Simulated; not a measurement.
Run report: PtSe2, geometry relaxation

System: PtSe2 (3 atoms in the cell).
Method: DFT PBE+D3(BJ), scalar-relativistic, plane waves, PAW, no spin polarisation.

The structure derives from an entry of the Crystallography Open Database. Figures and captions count atoms from 1; the log counts them from 0 in places.

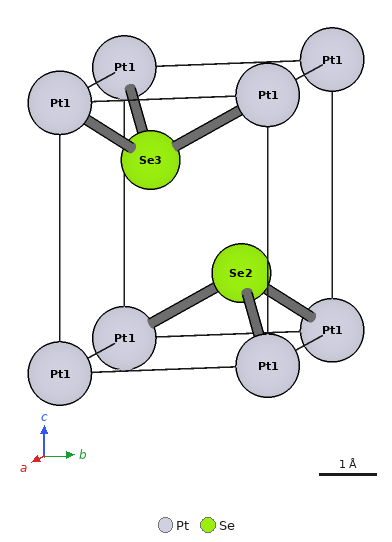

The input geometry (ball-and-stick view of the cell of the calculation, seen slightly off an axis; atoms are numbered from 1 in the order of the input). Near neighbours in the crystal (not all of them lie inside the picture): Pt has 6 Se at 2.53 Å; Se has 3 Pt at 2.53 Å.

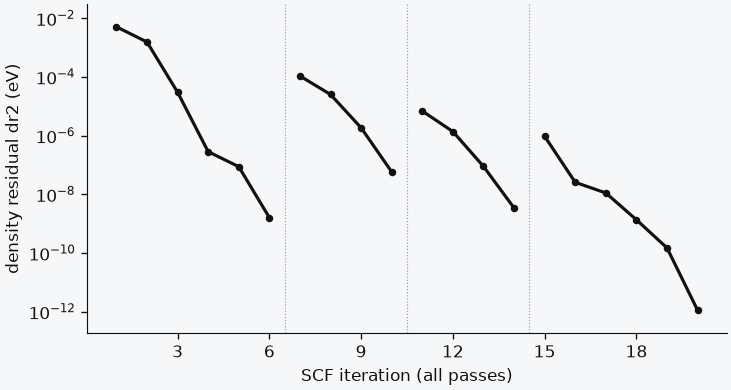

Convergence of the self-consistent field: density residual dr2 against the SCF iteration. The dotted lines part the SCF passes of the relaxation: geometry steps, rejected trials and re-solves on a re-selected basis. The passes take 6, 4, 4 and 6 iterations.

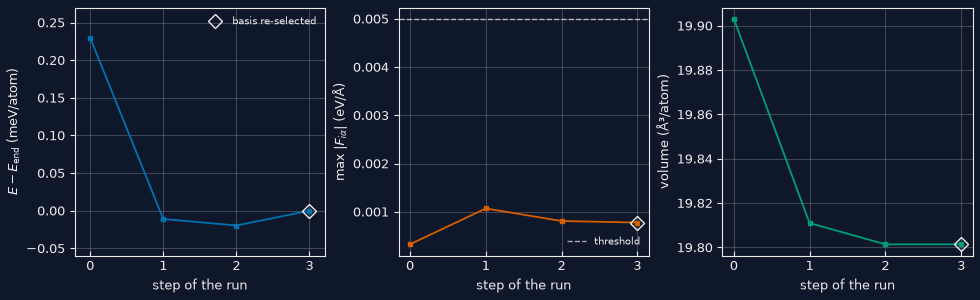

Progress of the relaxation, step by step (the first geometry is step 0 here and step 1 in the log).

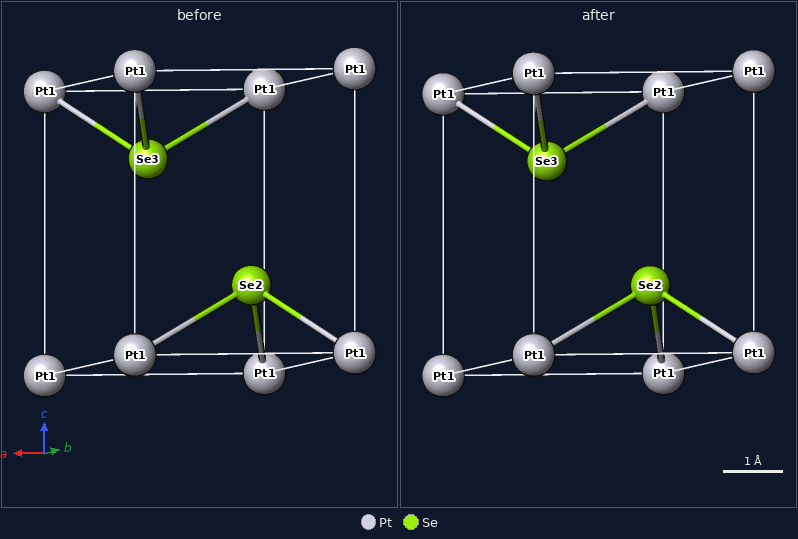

Before (left) and after (right) the relaxation, at one scale (ball-and-stick view of the cell of the calculation, seen at an oblique angle). The largest moves relative to the cell, 0.005 Å, are those of Se2 and Se3. Pt stays in place. The volume changes by −0.5 %, with a = b 3.764 → 3.772 Å (+0.2 %), c 4.865 → 4.822 Å (−0.9 %). The space group stays P-3m1 (No. 164). Over 2 geometry steps the energy falls by 0.2 meV per atom. Largest force component: 0.00032 eV/Å at the start, 0.00078 eV/Å at the end. The pressure goes from −0.07 to −0.02 GPa. A last SCF at the same geometry on a re-selected plane-wave basis shifts the energy by +0.0 meV per atom. (Atoms are counted from 1 in the order of the input.)

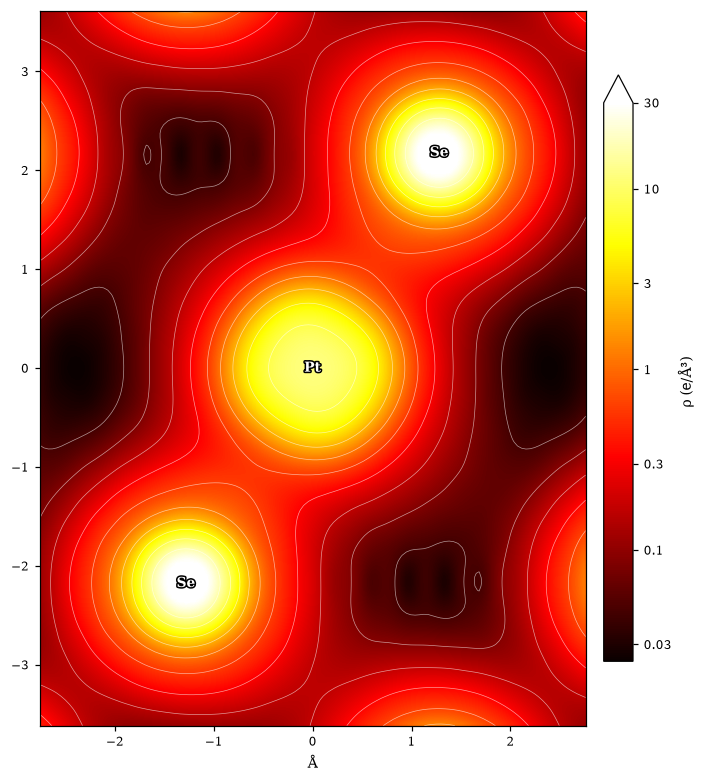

Valence pseudo-density on the (110) plane of the conventional cell. The section cuts through Pt and Se sites. Pt–Se (2.53 Å): the density is about 0.56 e/Å³ at the midpoint. Away from the nuclei the density in this plane falls to 0.02 e/Å³ at its lowest. The fields are those of the smooth PAW valence density.

The input and output of the run follow.

Input:
```yaml
crystal:
  lattice:
    - [3.7644458072, 0.0, 0.0]
    - [-1.8822229036, 3.2601057002, 0.0]
    - [0.0, 0.0, 4.865298842]
  atoms:
    - { symbol: Pt, position: [0.0, 0.0, 0.0] }
    - { symbol: Se, position: [0.3333333333, 0.6666666667, 0.2644373451] }
    - { symbol: Se, position: [0.6666666667, 0.3333333333, 0.7355626549] }
basis:
  ecutwfc: 420
kpoints:
  mp_grid: { grid: [12, 12, 10] }
hamiltonian:
  xc: pbe
  dispersion: d3bj
scf:
  occupations: { method: gaussian, width: 0.1 }
output:
  forces: true
  stress: true
  eigenvalues: true
  write_density: true
  write_potential: true
  elf: true
  volumetric_format: npy
relax:
  adjacent_minimum: "off"
  f_tol: 0.005
  max_steps: 80
  cell: { stress_tol: 0.05 }
```

Launch command:
```bash
dft run input.yaml --threads 1 --pin off --max-ram 3072MiB --backend cpu --events-out ev --progress --plain --runs-dir out
```

What the program printed:
```
Engine: dft, x86_64-unknown-linux-gnu
Pseudopotentials: kind: paw
Pseudopotential: Pt, paw, valence charge 18, recommended cutoff 420 eV (normal), Pt.paw
Pseudopotential: Se, paw, valence charge 16, recommended cutoff 420 eV (normal), Se.paw
Functional definition: PBE
  parameter kappa = 0.804
  parameter beta = 0.06672455060314922
  exchange = pbe_x(kappa = kappa, mu = beta*pi^2/3)
  correlation = pbe_c(beta = beta)
Crystal: 3 atoms, lattice volume = 59.709 Å³
Basis set: ecut = 420 eV, 1169 PW (Γ), exchange–correlation on 54×54×72 points (8 copies of the dense FFT grid, shifted against one another)
Bands: 30, of which v1, the nominal top of the filled ones, is band 25 counted from 1 (24 counted from 0)
Symmetry: 12 space group operations
Space group: P-3m1 (ITA 164), of the structure as read, at distance tolerance 3.9e-5 Å
k-points: 162 of 1440
Non-local potential: Pt, projectors of the file, l = 0: 3, l = 1: 2, l = 2: 2, l = 3: 1
Non-local potential: Se, projectors of the file, l = 0: 2, l = 1: 2, l = 2: 3, l = 3: 1
PAW form: soft (Blöchl's): semilocal exchange-correlation on the pseudo side does not see the compensation charge
PAW one-centre angular grid: Pt, 590 points (default); XC on 64 Gauss nodes
PAW one-centre angular grid: Se, 590 points (default); XC on 64 Gauss nodes
Initial density: superposition of atomic densities (neutral atoms: chi_scale 0, normalization atom), corrected by the library's trained network
Initial wavefunctions: pseudopotential atomic-orbital guess
Functional: x = pbe(κ = 0.804, μ = 0.2195149727645171), c = pbe(β = 0.06672455060314922)
SCF iter   1: F=—  HF=-23463.732801 eV  |F-HF|=—  |Δ(HF+E_count)|=         —  Δρ=3.09e-3  dr2=5.07e-3  ethr=1.77e-3  ⟨swp⟩=5.3  Hψ=18556  notcnv=0
preconditioner: auto → LDOS  [metal: Δε(μ)=0.033 eV  Ē_g=10.054 eV  σ=0.100 eV  W_gap=0.18  n_scr=22 (ndim 8)  ℏωp=22.5 eV  f_vac=0.023  D(μ)=0.77/eV (n_scr^D=2)  β→1.0]
SCF iter   2: F=—  HF=-23463.734463 eV  |F-HF|=—  |Δ(HF+E_count)|=   1.66e-3  Δρ=1.33e-3  dr2=1.54e-3  ethr=1.01e-5  ⟨swp⟩=2.0  Hψ=7913  notcnv=0
SCF iter   3: F=—  HF=-23463.734207 eV  |F-HF|=—  |Δ(HF+E_count)|=   2.56e-4  Δρ=2.37e-4  dr2=2.99e-5  ethr=3.08e-6  ⟨swp⟩=2.0  Hψ=5986  notcnv=0
SCF iter   4: F=—  HF=-23463.734196 eV  |F-HF|=—  |Δ(HF+E_count)|=   1.12e-5  Δρ=2.83e-5  dr2=2.81e-7  ethr=5.98e-8  ⟨swp⟩=2.0  Hψ=8613  notcnv=0
iter 5 did not close the SCF: its close was put off for the readings that it lacked (scf_convergence_deferred on its scf_iter line)
SCF iter   5: F=-23463.734196 eV  HF=-23463.734196 eV  |F-HF|=6.27e-8  |Δ(HF+E_count)|=   4.09e-7  Δρ=8.27e-6  dr2=8.67e-8  ethr=5.62e-10  ⟨swp⟩=2.7  Hψ=8816  notcnv=0
SCF iter   6: F=-23463.734196 eV  HF=-23463.734196 eV  |F-HF|=2.32e-9  |Δ(HF+E_count)|=   1.49e-8  Δρ=2.15e-6  dr2=1.59e-9  ethr=1.73e-10  ⟨swp⟩=7.9  Hψ=31836  notcnv=0
SCF 1 converged in 6 iterations: F = -23463.734196 eV  dr2 = 1.59e-9
  greatest PAW one-centre occupation: 1.000 electrons in one spin orbital (limit 2), on the Pt atom at site 0 (counted from 0), in its partial waves of l = 0
relax step   1: F+E_penalty+E_count = -23463.73419640 eV  Δ(F+E_penalty+E_count) = +0.000e0 eV  max|allowed force component| = 3.250e-4 eV/Å  Δτ_max = 0.0000 Å  P = -0.070 GPa  Ω = 59.709 Å³  (6 SCF iters, dr2 threshold 1.00e-7 eV, accepted)
Crystal: 3 atoms, lattice volume = 59.433 Å³
Initial density: handed on by an earlier stage of this run
Initial wavefunctions: those handed on with the density
iter 1 solved again at ethr=3.84e-7 eV; its pass at ethr=3.10e-3 eV (dr2=1.92e-4 eV) is discarded
SCF iter   1: F=—  HF=-23463.734939 eV  |F-HF|=—  |Δ(HF+E_count)|=         —  Δρ=6.22e-4  dr2=1.07e-4  ethr=3.84e-7  ⟨swp⟩=3.0  Hψ=24239  notcnv=0
preconditioner: auto → LDOS  [metal: Δε(μ)=0.030 eV  Ē_g=10.067 eV  σ=0.100 eV  W_gap=0.16  n_scr=22 (ndim 8)  ℏωp=22.6 eV  f_vac=0.022  D(μ)=0.81/eV (n_scr^D=2)  β→1.0]
SCF iter   2: F=—  HF=-23463.734925 eV  |F-HF|=—  |Δ(HF+E_count)|=   1.36e-5  Δρ=1.75e-4  dr2=2.50e-5  ethr=2.14e-7  ⟨swp⟩=3.0  Hψ=8412  notcnv=0
SCF iter   3: F=—  HF=-23463.734920 eV  |F-HF|=—  |Δ(HF+E_count)|=   5.43e-6  Δρ=4.13e-5  dr2=1.83e-6  ethr=5.00e-8  ⟨swp⟩=3.0  Hψ=8353  notcnv=0
SCF iter   4: F=-23463.734919 eV  HF=-23463.734919 eV  |F-HF|=3.31e-8  |Δ(HF+E_count)|=   3.59e-7  Δρ=9.01e-6  dr2=5.75e-8  ethr=6.00e-10  ⟨swp⟩=9.9  Hψ=41487  notcnv=0
SCF 2 converged in 4 iterations: F = -23463.734919 eV  dr2 = 5.75e-8
  Residual-converged pass: ⟨swp⟩=1.0  Hψ=5510  notcnv=0  max |occ|·‖R‖ = 7.0e-9 eV (tolerance 1.0e-8 eV)  dr2=5.75e-8  dr2_onsite=3.53e-9  max |Δocc| = 3.9e-13
relax step   2: F+E_penalty+E_count = -23463.73491913 eV  Δ(F+E_penalty+E_count) = -7.227e-4 eV  max|allowed force component| = 1.068e-3 eV/Å  Δτ_max = 0.0048 Å  P = +0.011 GPa  Ω = 59.433 Å³  energy of the carried Pulay correction = +5.215e-5 eV  (4 SCF iters, dr2 threshold 3.00e-7 eV, accepted)
Crystal: 3 atoms, lattice volume = 59.404 Å³
iter 1 solved again at ethr=2.02e-8 eV; its pass at ethr=3.10e-3 eV (dr2=1.01e-5 eV) is discarded
SCF iter   1: F=—  HF=-23463.734956 eV  |F-HF|=—  |Δ(HF+E_count)|=         —  Δρ=1.47e-4  dr2=6.82e-6  ethr=2.02e-8  ⟨swp⟩=3.0  Hψ=23653  notcnv=0
preconditioner: auto → LDOS  [metal: Δε(μ)=0.029 eV  Ē_g=10.068 eV  σ=0.100 eV  W_gap=0.16  n_scr=22 (ndim 8)  ℏωp=22.6 eV  f_vac=0.022  D(μ)=0.81/eV (n_scr^D=2)  β→1.0]
SCF iter   2: F=—  HF=-23463.734945 eV  |F-HF|=—  |Δ(HF+E_count)|=   1.05e-5  Δρ=4.19e-5  dr2=1.36e-6  ethr=1.36e-8  ⟨swp⟩=2.0  Hψ=6625  notcnv=0
SCF iter   3: F=—  HF=-23463.734945 eV  |F-HF|=—  |Δ(HF+E_count)|=   3.45e-7  Δρ=1.12e-5  dr2=8.83e-8  ethr=2.72e-9  ⟨swp⟩=2.0  Hψ=8740  notcnv=0
SCF iter   4: F=-23463.734945 eV  HF=-23463.734945 eV  |F-HF|=1.63e-9  |Δ(HF+E_count)|=   2.72e-8  Δρ=2.36e-6  dr2=3.38e-9  ethr=1.43e-11  ⟨swp⟩=5.5  Hψ=30158  notcnv=0
SCF 3 converged in 4 iterations: F = -23463.734945 eV  dr2 = 3.38e-9
relax step   3: F+E_penalty+E_count = -23463.73494482 eV  Δ(F+E_penalty+E_count) = -2.569e-5 eV  max|allowed force component| = 8.081e-4 eV/Å  Δτ_max = 0.0006 Å  P = -0.021 GPa  Ω = 59.404 Å³  energy of the carried Pulay correction = +5.701e-5 eV  (4 SCF iters, dr2 threshold 7.16e-9 eV, accepted)
Initial wavefunctions: pseudopotential atomic-orbital guess (no wavefunctions were taken with the density)
iter 1 solved again at ethr=8.80e-8 eV; its pass at ethr=3.10e-3 eV (dr2=4.40e-5 eV) is discarded
SCF iter   1: F=—  HF=-23463.734419 eV  |F-HF|=—  |Δ(HF+E_count)|=         —  Δρ=2.73e-4  dr2=9.36e-7  ethr=8.80e-8  ⟨swp⟩=3.0  Hψ=30192  notcnv=0
preconditioner: auto → LDOS  [metal: Δε(μ)=0.028 eV  Ē_g=10.068 eV  σ=0.100 eV  W_gap=0.16  n_scr=22 (ndim 8)  ℏωp=22.6 eV  f_vac=0.022  D(μ)=0.81/eV (n_scr^D=2)  β→1.0]
SCF iter   2: F=—  HF=-23463.734886 eV  |F-HF|=—  |Δ(HF+E_count)|=   4.67e-4  Δρ=4.64e-6  dr2=2.53e-8  ethr=1.87e-9  ⟨swp⟩=2.0  Hψ=6576  notcnv=0
SCF iter   3: F=—  HF=-23463.734886 eV  |F-HF|=—  |Δ(HF+E_count)|=   2.74e-9  Δρ=3.23e-6  dr2=1.10e-8  ethr=5.05e-11  ⟨swp⟩=2.0  Hψ=8832  notcnv=0
SCF iter   4: F=—  HF=-23463.734886 eV  |F-HF|=—  |Δ(HF+E_count)|=   4.91e-9  Δρ=1.26e-6  dr2=1.34e-9  ethr=2.21e-11  ⟨swp⟩=2.0  Hψ=8257  notcnv=0
SCF iter   5: F=—  HF=-23463.734886 eV  |F-HF|=—  |Δ(HF+E_count)|=  5.02e-10  Δρ=3.33e-7  dr2=1.47e-10  ethr=2.68e-12  ⟨swp⟩=2.0  Hψ=8265  notcnv=0
SCF iter   6: F=-23463.734886 eV  HF=-23463.734886 eV  |F-HF|=3.64e-12  |Δ(HF+E_count)|=  4.73e-11  Δρ=4.17e-8  dr2=1.10e-12  ethr=1.00e-12  ⟨swp⟩=6.0  Hψ=22297  notcnv=0
SCF 4 converged in 6 iterations: F = -23463.734886 eV  dr2 = 1.10e-12
relax step   4: F+E_penalty+E_count = -23463.73488604 eV  Δ(F+E_penalty+E_count) = +5.878e-5 eV  max|allowed force component| = 7.756e-4 eV/Å  Δτ_max = 0.0000 Å  P = -0.021 GPa  Ω = 59.404 Å³  stress off target by 2.87e-2 GPa  SCF on the basis re-selected at this cell (its energy is not comparable with the rows above)  (6 SCF iters)
basis re-selected at this cell: Δ(F+E_penalty+E_count) = +5.878e-5 eV, ΔP = +0.000 GPa vs the last step (what re-selecting the basis moved, of the pressure what is left beyond the Pulay correction that the steps carried, after the strain that the cell walked since its last selection, with what the two solves' SCF thresholds leave and, on support functions, any second-order correction that the steps lacked; it is no measure of the basis error at this ecutwfc). This SCF's stress stands 2.87e-2 GPa from its target on what of the cell is left free (relax.cell.stress_tol is 5.00e-2 GPa) and its largest allowed force component is 7.76e-4 eV/Å (relax.f_tol is 5.00e-3 eV/Å): within both
SCF converged after 6 iterations
Free energy (F): -23463.734886 eV
Harris-Foulkes:  -23463.734886 eV  (|F-HF|=3.64e-12)
Internal energy: -23463.730829 eV  (E = F + TS)
E sigma→0 (E₀):  -23463.732858 eV
Entropy (-TS):   -0.004057 eV (-1.352 meV/atom)
Fermi energy:    13.654279 eV
--- Per-component energies (eV) ---
  E_band       = -936.585719
  E_kinetic    = 874.614342
  E_local      = -6472.375302  (includes V_loc(G=0)·N_el)
  E_nonlocal   = -989.922309
  E_hartree    = 3002.514759
  E_xc         = -470.719373
  E_vxc        = -500.006087  (∫ρ·V_xc dr)
  E_paw        = -13278.233922  (= ΣΔE_a)
  E_vpaw       = 146.075165  (= ΣTr[D̂ρ^β])
  E_aug_tail   = -0.001005  (compensation charges beyond the density's cutoff)
  E_ewald      = -6128.137485
  E_disp       = -1.470534  (pairwise vdW)
  E_smearing   = -0.004057  (= −TS)
  E_closure    = 0.000000  (closes the sum)
  Σ components = -23463.734886   (vs F -23463.734886, Δ=0.00e0)
--- Forces (eV/Å), atoms counted from 1 ---
  atom   1  Pt     0.00000000    -0.00000000     0.00000000
  atom   2  Se     0.00000000     0.00000000     0.00077560
  atom   3  Se    -0.00000000    -0.00000000    -0.00077560
  max |Σ_I F_I| component: 1.16e-18 eV/Å
--- Stress (GPa, compression-positive) ---
       -0.028701      -0.000000       0.000000
       -0.000000      -0.028701       0.000000
        0.000000       0.000000      -0.004694
  P = ⅓ Tr σ = -0.0207 GPa (-0.207 kbar)
--- Band table (eV; the first three rows and the last of 162) ---
  k-point 0: bands = ["-85.6866", "-39.9340", "-39.9340", "-39.8431", "-34.8948", "-34.8948", "-34.8922", "-34.8922", "-34.8865", "-34.8865", "-34.8811", "-34.8811", "-34.8802", "-34.8795", "-2.0172", "1.0835", "6.5347", "7.4262", "7.4262", "9.8650", "9.8650", "11.1816", "12.6446", "12.6446", "14.4322", "14.7228", "14.7228", "17.0163", "17.7646", "20.9462"]
  k-point 1: bands = ["-85.6866", "-39.9340", "-39.9340", "-39.8431", "-34.8947", "-34.8947", "-34.8922", "-34.8922", "-34.8864", "-34.8864", "-34.8812", "-34.8812", "-34.8803", "-34.8794", "-1.9683", "0.9547", "6.7040", "7.4356", "7.4356", "9.8588", "9.8588", "11.1761", "12.5576", "12.5576", "14.1208", "14.8498", "14.8498", "17.1165", "18.0709", "20.9045"]
  k-point 2: bands = ["-85.6866", "-39.9340", "-39.9340", "-39.8431", "-34.8945", "-34.8945", "-34.8924", "-34.8924", "-34.8861", "-34.8861", "-34.8817", "-34.8817", "-34.8803", "-34.8794", "-1.8236", "0.6186", "7.1558", "7.4606", "7.4606", "9.8435", "9.8435", "11.1526", "12.3577", "12.3577", "13.4265", "15.1640", "15.1640", "17.4272", "18.7259", "20.7759"]
  k-point 161: bands = ["-85.6865", "-39.9400", "-39.9400", "-39.8425", "-34.8934", "-34.8934", "-34.8931", "-34.8930", "-34.8850", "-34.8843", "-34.8843", "-34.8838", "-34.8791", "-34.8791", "0.0681", "0.0681", "7.2384", "7.2384", "7.7039", "9.2251", "9.3706", "9.3706", "10.2093", "11.1759", "11.1759", "15.9911", "15.9911", "20.2424", "21.2654", "21.2955"]
--- Relaxed structure (3 steps of the walk, 3 accepted, 1 SCFs on fresh bases) ---
  F+E_penalty+E_count = -23463.73488604 eV   max|allowed force component| = 7.756e-4 eV/Å   (the final SCF, on the basis selected at the relaxed cell)
  cell:  # Å, volume = 59.4042 Å³
    - [3.771702444994637, 9.892958314099237e-33, -4.358022150938106e-18]
    - [-1.8858512224973185, 3.2663901328812353, 2.179011075469047e-18]
    - [-5.632457262057579e-18, -9.90914887566646e-33, 4.821826357737546]
  atoms:
    - { symbol: Pt, position: [-2.808140317449576e-35, -5.296524081905162e-35, 8.693451915673644e-70] }
    - { symbol: Se, position: [0.3333333333333333, 0.6666666666666666, 0.2655437461251339] }
    - { symbol: Se, position: [0.6666666666666666, 0.3333333333333333, 0.7344562538748659] }
```

Trajectory as extended XYZ (Å, eV, eV/Å), 4 frames, from step=1 to step=4:
```
3
Lattice="3.7644 0.0000 0.0000 -1.8822 3.2601 0.0000 0.0000 0.0000 4.8653" Properties=species:S:1:pos:R:3:forces:R:3 step=1 energy=-23463.73420 pressure_GPa=-0.07
Pt    0.0000    0.0000    0.0000    0.0000   0.0000   0.0000
Se    0.0000    2.1734    1.2866    0.0000   0.0000  -0.0003
Se    1.8822    1.0867    3.5787    0.0000   0.0000   0.0003
3
Lattice="3.7697 0.0000 0.0000 -1.8848 3.2646 0.0000 0.0000 0.0000 4.8293" Properties=species:S:1:pos:R:3:forces:R:3 step=2 energy=-23463.73492 pressure_GPa=0.01
Pt    0.0000    0.0000    0.0000    0.0000   0.0000   0.0000
Se    0.0000    2.1764    1.2818    0.0000   0.0000   0.0011
Se    1.8848    1.0882    3.5476    0.0000   0.0000  -0.0011
3
Lattice="3.7717 0.0000 0.0000 -1.8859 3.2664 0.0000 0.0000 0.0000 4.8218" Properties=species:S:1:pos:R:3:forces:R:3 step=3 energy=-23463.73495 pressure_GPa=-0.02
Pt    0.0000    0.0000    0.0000    0.0000   0.0000   0.0000
Se    0.0000    2.1776    1.2804    0.0000   0.0000   0.0008
Se    1.8859    1.0888    3.5414    0.0000   0.0000  -0.0008
3
Lattice="3.7717 0.0000 0.0000 -1.8859 3.2664 0.0000 0.0000 0.0000 4.8218" Properties=species:S:1:pos:R:3:forces:R:3 step=4 energy=-23463.73489 pressure_GPa=-0.02
Pt    0.0000    0.0000    0.0000    0.0000   0.0000   0.0000
Se    0.0000    2.1776    1.2804    0.0000   0.0000   0.0008
Se    1.8859    1.0888    3.5414    0.0000   0.0000  -0.0008
```

Results in brief:

| quantity | value |
| --- | --- |
| outcome | converged |
| space group (tolerance 0.01 Å) | P-3m1 (164) |
| electrons treated | 50 |
| free energy | −23463.7349 eV |
| Fermi energy | 13.654 eV |
| gap on the k-point mesh | none (metallic) |
| pressure | −0.02 GPa |
| final volume | 59.40 Å³ |
| largest force (length of the vector) at the end | 0.001 eV/Å |
| final cell | a = 3.772 Å, b = 3.772 Å, c = 4.822 Å, α = 90.00°, β = 90.00°, γ = 120.00° |
| hardware | 1 thread of Intel Xeon (Granite Rapids), 32 GiB of memory available, shared host |
| wall time | 30 s |
| peak memory | 0.56 GiB |

Notes:

Spin–orbit coupling is left out, which matters for Pt.
